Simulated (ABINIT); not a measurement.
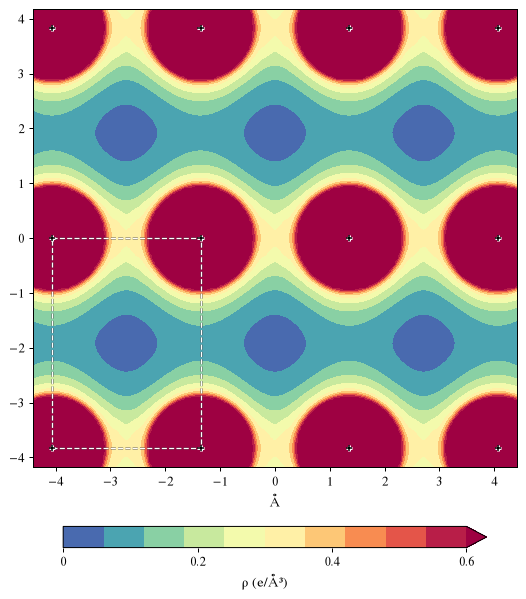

The valence charge density (pseudo) on a plane through atoms (crosses mark nuclei in the plane).

Level of theory: Kohn-Sham DFT of a periodic cell, PBE, JTH PAW PBE v2.0 (ABINIT 10.8.3).

Candidates:
A. Ge, a = 2.71 Å, b = 2.71 Å, c = 2.71 Å, α = 90.00°, β = 90.00°, γ = 90.00°. Space group Pm-3m; a generated structure, not necessarily the stable one.
B. TiAl, a = 2.84 Å, b = 2.84 Å, c = 4.06 Å, α = 90.00°, β = 90.00°, γ = 90.00°. Space group P4/mmm.
C. YN, a = 3.41 Å, b = 3.48 Å, c = 4.88 Å, α = 90.00°, β = 90.00°, γ = 90.00°. Space group Immm; computed pressure about 3 GPa in this cell.

**Which system is this?**

Candidate A: Ge on the (110) plane of the conventional cell, which holds Ge. Ge–Ge (2.71 Å): ρ at the midpoint is about 0.31 e/Å³.

Cost: 3 timed runs behind this (PBE single point) took 9 to 49 s of wall time each, on one thread of Arm Neoverse V2 or Intel Xeon 6975P-C (Granite Rapids). Launch command: `abinit run.abi > log 2>&1`. The hosts were shared, so the times are rough.
